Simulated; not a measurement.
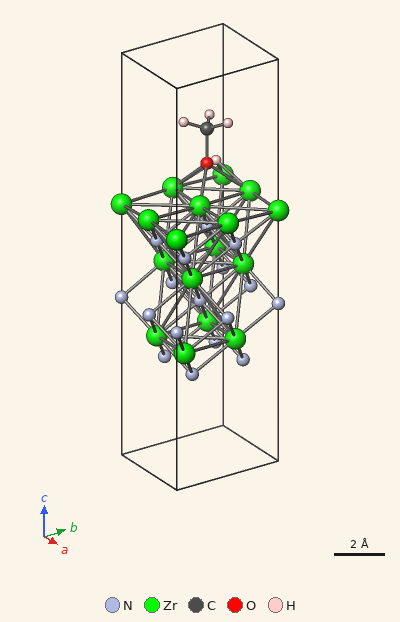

Figure 1. The structure as given in the input (ball-and-stick view of the cell of the calculation, with the vacuum cut short, seen slightly off an axis). An atom can appear more than once, as a periodic image.

**Single-point calculation of Zr$_{12}$H$_{4}$CN$_{12}$O (part 1 of 2)**

- system: Zr$_{12}$H$_{4}$CN$_{12}$O (slab, 30 atoms in the cell)
- method: DFT PBE+D3(BJ), scalar-relativistic, plane waves, PAW, no spin polarisation

The structure derives from an entry of the Crystallography Open Database. It belongs to a series of runs on one base structure; here: the whole at its places in the relaxed adsorbed structure.

The program's output
```
Engine: dft, aarch64-unknown-linux-gnu
Pseudopotentials: kind: paw
Pseudopotential: N, paw, valence charge 5, recommended cutoff 420 eV (normal), N.paw
Pseudopotential: Zr, paw, valence charge 12, recommended cutoff 420 eV (normal), Zr.paw
Pseudopotential: C, paw, valence charge 4, recommended cutoff 420 eV (normal), C.paw
Pseudopotential: O, paw, valence charge 6, recommended cutoff 420 eV (normal), O.paw
Pseudopotential: H, paw, valence charge 1, recommended cutoff 420 eV (normal), H.paw
Functional definition: PBE
  parameter kappa = 0.804
  parameter beta = 0.06672455060314922
  exchange = pbe_x(kappa = kappa, mu = beta*pi^2/3)
  correlation = pbe_c(beta = beta)
Crystal: 30 atoms, lattice volume = 955.918 Å³
Basis set: ecut = 420 eV, 18713 PW (Γ), exchange–correlation on 90×90×360 points (8 copies of the dense FFT grid, shifted against one another)
Bands: 139, of which v1, the nominal top of the filled ones, is band 109 counted from 1 (108 counted from 0)
Symmetry: 1 space group operations
Space group: P1 (ITA 1), of the structure as read, at distance tolerance 9.9e-5 Å
k-points: 10 of 16 (time reversal used)
Non-local potential: N, projectors of the file, l = 0: 2, l = 1: 2, l = 2: 1
Non-local potential: Zr, projectors of the file, l = 0: 3, l = 1: 2, l = 2: 2, l = 3: 2
Non-local potential: C, projectors of the file, l = 0: 2, l = 1: 2, l = 2: 1
Non-local potential: O, projectors of the file, l = 0: 2, l = 1: 2, l = 2: 1
Non-local potential: H, projectors of the file, l = 0: 2, l = 1: 1
PAW form: soft (Blöchl's): semilocal exchange-correlation on the pseudo side does not see the compensation charge
PAW one-centre angular grid: N, 110 points (default); XC on 64 Gauss nodes
PAW one-centre angular grid: Zr, 590 points (default); XC on 64 Gauss nodes
PAW one-centre angular grid: C, 110 points (default); XC on 64 Gauss nodes
PAW one-centre angular grid: O, 110 points (default); XC on 64 Gauss nodes
PAW one-centre angular grid: H, 110 points (default); XC on 64 Gauss nodes
Initial density: superposition of atomic densities (neutral atoms: chi_scale 0, normalization atom), corrected by the library's trained network
Initial wavefunctions: pseudopotential atomic-orbital guess
Functional: x = pbe(κ = 0.804, μ = 0.2195149727645171), c = pbe(β = 0.06672455060314922)
SCF iter   1: F=—  HF=-55729.893646 eV  |F-HF|=—  |Δ(HF+E_count)|=         —  Δρ=1.21e-2  dr2=1.66e1  ethr=1.77e-3  p=0.848 e·Å  D=1.60e-1 V/Å  ΔV_dip=-4.26 eV  dr2_dipole=5.75e0  V_vac-E_F(+/−)=3.82/8.08 eV  ⟨swp⟩=8.6  Hψ=7079  notcnv=0  defer=35
efield: sawtooth ramp at fractional position 0.9651 (placed from the atoms, in the widest stretch of the axis that holds none; the zero of the levels goes with the place), width 0.0400; the density the first Hamiltonian is built on has a dipole p = 0.848 e·Å; the dipole correction subtracts the counter field D = 1.60e-1 V/Å, which shifts the + side's vacuum level by -4.26 eV against the − side's; the planar-averaged density in the ramp window peaks in size at 1.9e-5 e/Å³
preconditioner: auto → LDOS  [insulator: Δε(μ)=0.161 eV  Ē_g=8.318 eV  σ=0.100 eV  W_gap=0.50  n_scr=150 (ndim 8)  ℏωp=13.2 eV  f_vac=0.589  D(μ)=8.10/eV (n_scr^D=40)  ε∞_Penn≈3.5  β→1.0]
SCF iter   2: F=—  HF=-55729.894804 eV  |F-HF|=—  |Δ(HF+E_count)|=   1.16e-3  Δρ=1.90e-2  dr2=4.32e1  ethr=1.77e-3  p=1.109 e·Å  D=2.10e-1 V/Å  ΔV_dip=-5.57 eV  dr2_dipole=1.59e1  V_vac-E_F(+/−)=2.83/8.40 eV  ⟨swp⟩=2.0  Hψ=1860  notcnv=0  defer=226  recentre
SCF iter   3: F=—  HF=-55729.476447 eV  |F-HF|=—  |Δ(HF+E_count)|=   4.18e-1  Δρ=6.91e-3  dr2=6.62e0  ethr=1.77e-3  p=0.929 e·Å  D=1.76e-1 V/Å  ΔV_dip=-4.67 eV  dr2_dipole=2.44e0  V_vac-E_F(+/−)=3.54/8.21 eV  ⟨swp⟩=1.9  Hψ=1655  notcnv=0  defer=63
SCF iter   4: F=—  HF=-55729.334738 eV  |F-HF|=—  |Δ(HF+E_count)|=   1.42e-1  Δρ=1.28e-3  dr2=7.52e-2  ethr=1.77e-3  p=0.994 e·Å  D=1.88e-1 V/Å  ΔV_dip=-5.00 eV  dr2_dipole=4.18e-3  V_vac-E_F(+/−)=3.23/8.22 eV  ⟨swp⟩=1.4  Hψ=1412  notcnv=0  defer=96
SCF iter   5: F=—  HF=-55729.330914 eV  |F-HF|=—  |Δ(HF+E_count)|=   3.82e-3  Δρ=5.88e-4  dr2=2.99e-2  ethr=3.45e-5  p=1.005 e·Å  D=1.90e-1 V/Å  ΔV_dip=-5.05 eV  dr2_dipole=1.06e-2  V_vac-E_F(+/−)=3.18/8.23 eV  ⟨swp⟩=2.2  Hψ=1776  notcnv=0  defer=190
SCF iter   6: F=—  HF=-55729.330895 eV  |F-HF|=—  |Δ(HF+E_count)|=   1.87e-5  Δρ=2.37e-4  dr2=2.03e-3  ethr=1.37e-5  p=1.003 e·Å  D=1.90e-1 V/Å  ΔV_dip=-5.04 eV  dr2_dipole=6.45e-4  V_vac-E_F(+/−)=3.18/8.22 eV  ⟨swp⟩=1.2  Hψ=1174  notcnv=0  defer=190
SCF iter   7: F=—  HF=-55729.331085 eV  |F-HF|=—  |Δ(HF+E_count)|=   1.90e-4  Δρ=1.76e-4  dr2=1.09e-3  ethr=9.31e-7  p=1.002 e·Å  D=1.90e-1 V/Å  ΔV_dip=-5.04 eV  dr2_dipole=2.82e-4  V_vac-E_F(+/−)=3.18/8.22 eV  ⟨swp⟩=2.0  Hψ=1760  notcnv=0  defer=190
SCF iter   8: F=—  HF=-55729.331097 eV  |F-HF|=—  |Δ(HF+E_count)|=   1.15e-5  Δρ=1.24e-4  dr2=8.18e-4  ethr=5.00e-7  p=1.001 e·Å  D=1.90e-1 V/Å  ΔV_dip=-5.03 eV  dr2_dipole=1.48e-4  V_vac-E_F(+/−)=3.18/8.22 eV  ⟨swp⟩=2.3  Hψ=2064  notcnv=0  defer=190
SCF iter   9: F=—  HF=-55729.331019 eV  |F-HF|=—  |Δ(HF+E_count)|=   7.75e-5  Δρ=2.93e-5  dr2=2.11e-5  ethr=3.75e-7  p=1.001 e·Å  D=1.89e-1 V/Å  ΔV_dip=-5.03 eV  dr2_dipole=2.37e-6  V_vac-E_F(+/−)=3.18/8.22 eV  ⟨swp⟩=2.3  Hψ=1709  notcnv=0  defer=190
SCF iter  10: F=—  HF=-55729.330415 eV  |F-HF|=—  |Δ(HF+E_count)|=   6.04e-4  Δρ=1.76e-5  dr2=5.38e-6  ethr=9.68e-9  p=1.001 e·Å  D=1.89e-1 V/Å  ΔV_dip=-5.03 eV  dr2_dipole=4.74e-7  V_vac-E_F(+/−)=3.18/8.21 eV  ⟨swp⟩=2.7  Hψ=2235  notcnv=0  defer=190
SCF iter  11: F=—  HF=-55729.330417 eV  |F-HF|=—  |Δ(HF+E_count)|=   1.43e-6  Δρ=8.56e-6  dr2=1.37e-6  ethr=2.47e-9  p=1.001 e·Å  D=1.89e-1 V/Å  ΔV_dip=-5.03 eV  dr2_dipole=1.11e-8  V_vac-E_F(+/−)=3.18/8.21 eV  ⟨swp⟩=2.2  Hψ=1700  notcnv=0  defer=190
SCF iter  12: F=—  HF=-55729.330417 eV  |F-HF|=—  |Δ(HF+E_count)|=   5.82e-7  Δρ=4.56e-6  dr2=4.37e-7  ethr=6.29e-10  p=1.001 e·Å  D=1.89e-1 V/Å  ΔV_dip=-5.03 eV  dr2_dipole=7.43e-10  V_vac-E_F(+/−)=3.18/8.21 eV  ⟨swp⟩=2.0  Hψ=1661  notcnv=0  defer=190
SCF iter  13: F=-55729.330418 eV  HF=-55729.330418 eV  |F-HF|=1.43e-7  |Δ(HF+E_count)|=   3.89e-7  Δρ=1.83e-6  dr2=5.40e-8  ethr=4.59e-11  p=1.001 e·Å  D=1.89e-1 V/Å  ΔV_dip=-5.03 eV  dr2_dipole=1.34e-13  V_vac-E_F(+/−)=3.18/8.21 eV  ⟨swp⟩=25.8  Hψ=8930  notcnv=0
SCF 1 converged in 13 iterations: F = -55729.330418 eV  dr2 = 5.40e-8
  greatest PAW one-centre occupation: 0.996 electrons in one spin orbital (limit 2), on the Zr atom at site 22 (counted from 0), in its partial waves of l = 0
```

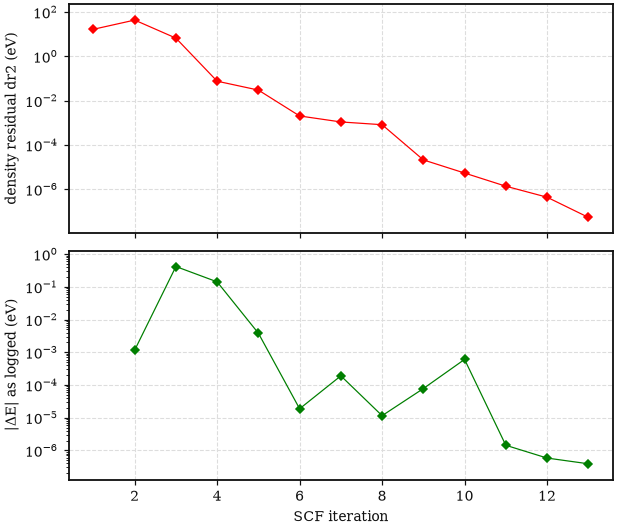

Figure 2. Convergence of the self-consistent field: density residual dr2 and size of the energy change against the SCF iteration. The residual comes down, with one marked jump up, by a factor of about 2.5, at step 2.

```
SCF converged after 13 iterations
Free energy (F): -55729.330418 eV
Harris-Foulkes:  -55729.330418 eV  (|F-HF|=1.43e-7)
Internal energy: -55729.237807 eV  (E = F + TS)
E sigma→0 (E₀):  -55729.284113 eV
Entropy (-TS):   -0.092611 eV (-3.087 meV/atom)
Fermi energy:    1.634580 eV
Dipole field:    D = 0.189469 V/Å  (p = 1.000917 e·Å, saw-weighted, corrected)
Work function:   Φ+ = 3.1840 eV   Φ− = 8.2148 eV
Levels:          The Fermi level and band energies are counted from a zero that moves with the ramp; work functions are not
--- Per-component energies (eV) ---
  E_band       = -3496.241794
  E_kinetic    = 5891.559572
  E_local      = -247082.700888  (includes V_loc(G=0)·N_el)
  E_nonlocal   = 1566.795746
  E_hartree    = 120367.091619
  E_xc         = -2831.255814
  E_vxc        = -3424.357277  (∫ρ·V_xc dr)
  E_paw        = -37222.308034  (= ΣΔE_a)
  E_vpaw       = -1222.399539  (= ΣTr[D̂ρ^β])
  E_aug_tail   = -0.001534  (compensation charges beyond the density's cutoff)
  E_efield     = 0.094822  (sawtooth field / dipole correction)
  E_vefield    = 40.696536  (∫n·V_field dr)
  E_ewald      = 103589.229032
  E_disp       = -7.742328  (pairwise vdW)
  E_smearing   = -0.092611  (= −TS)
  E_closure    = -0.000000  (closes the sum)
  Σ components = -55729.330418   (vs F -55729.330418, Δ=0.00e0)
--- Forces (eV/Å), atoms counted from 1 ---
  atom   1  N      0.01137094    -0.00130843     4.64560304
  atom   2  N     -0.00670143     0.00388727     4.61649764
  atom   3  N      0.00021043    -0.00022125     4.63619789
  atom   4  N      0.00673864    -0.00901755     4.64535332
  atom   5  Zr     0.00943689     0.04542373    -6.16333805
  atom   6  Zr     0.03346219    -0.01953239    -6.10521199
  atom   7  Zr    -0.01428073     0.00829970    -6.18103265
  atom   8  Zr    -0.03461870    -0.03101964    -6.16339533
  atom   9  N     -0.02798750     0.01599551     1.56401908
  atom  10  N      0.01529912    -0.02322166     1.51724426
  atom  11  N      0.02780589    -0.00144025     1.51618927
  atom  12  N     -0.02090286     0.01204348     1.47183827
  atom  13  Zr    -0.00013005     0.00002386    -0.00016543
  atom  14  Zr     0.00001593     0.00006967    -0.00003006
  atom  15  Zr    -0.00006391    -0.00011701    -0.00007899
  atom  16  Zr     0.00028612     0.00000215    -0.00014040
  atom  17  N     -0.00003490     0.00022061    -0.00019287
  atom  18  N     -0.00024234     0.00011125    -0.00012918
  atom  19  N      0.00008042    -0.00019299     0.00039987
  atom  20  N      0.00034687    -0.00004952    -0.00032558
  atom  21  Zr     0.00001201     0.00024037     0.00071154
  atom  22  Zr    -0.00049090     0.00003923    -0.00005684
  atom  23  Zr     0.00012679     0.00017144     0.00075283
  atom  24  Zr    -0.00004028    -0.00000361     0.00037025
  atom  25  C     -0.00053414     0.00021763     0.00004328
  atom  26  O      0.00011615    -0.00064695     0.00011481
  atom  27  H      0.00189251    -0.00260264    -0.00031463
  atom  28  H     -0.00272219    -0.00018504     0.00001466
  atom  29  H      0.00160117     0.00274493    -0.00110033
  atom  30  H     -0.00005155     0.00006886     0.00019324
  max |Σ_I F_I| component: 3.09e-5 eV/Å
--- Band table (eV; the first three rows and the last of 10) ---
  k-point 0: bands = ["-47.7330", "-47.6465", "-47.6228", "-47.6150", "-47.5908", "-47.5905", "-47.5663", "-47.2884", "-46.4149", "-46.3171", "-46.3166", "-46.3164", "-26.4662", "-26.4230", "-26.4228", "-26.3736", "-26.2582", "-26.1265", "-26.1218", "-25.8303", "-25.8245", "-25.7812", "-25.7079", "-25.6611", "-25.6556", "-25.6532", "-25.6415", "-25.6364", "-25.4609", "-25.4574", "-25.4403", "-25.4292", "-25.4226", "-25.4195", "-25.1903", "-25.1847", "-24.9636", "-24.9634", "-24.9632", "-24.5852", "-24.4115", "-24.4110", "-24.4108", "-24.2952", "-24.2950", "-24.2949", "-24.1124", "-24.1124", "-20.0480", "-13.9763", "-13.6370", "-13.6057", "-13.5471", "-12.7781", "-12.5969", "-12.5782", "-12.5328", "-11.8201", "-9.8996", "-9.5252", "-9.5221", "-9.5211", "-6.7465", "-6.4855", "-6.3704", "-5.1981", "-5.1470", "-5.1349", "-4.8914", "-3.8292", "-3.6361", "-3.6117", "-3.4970", "-3.4910", "-3.4505", "-3.4451", "-3.4431", "-3.4141", "-3.3793", "-3.3334", "-3.0695", "-2.8130", "-2.7547", "-2.5482", "-2.4309", "-2.4200", "-2.0646", "-2.0423", "-2.0214", "-1.9501", "-1.8951", "-1.7925", "-1.1185", "-1.0809", "-0.8200", "0.3338", "0.3424", "0.3657", "0.4765", "1.0146", "1.0246", "1.1095", "1.1756", "1.4228", "1.4291", "1.5385", "1.5399", "1.5406", "1.7567", "2.0609", "2.1790", "2.2285", "2.3511", "2.4404", "2.4722", "2.9300", "3.0127", "3.6032", "3.6107", "3.8803", "4.0594", "4.1281", "4.3222", "4.3322", "4.5546", "4.5946", "4.6111", "4.8705", "4.8744", "4.9370", "5.1397", "5.1420", "5.2433", "5.2711", "5.4124", "5.4429", "5.4462", "5.4654", "5.5273"]
```

Run time: the PBE+D3(BJ) single point behind this (30 atoms in its input) took 45 s on 4 threads of Arm Neoverse V2, with a peak memory of 3 GiB. Command: `dft run input.yaml --threads 4 --pin off --max-ram 10240MiB --backend cpu --events-out ev --progress --plain --runs-dir out`. The host was shared, so the time is rough. The program was a development build.
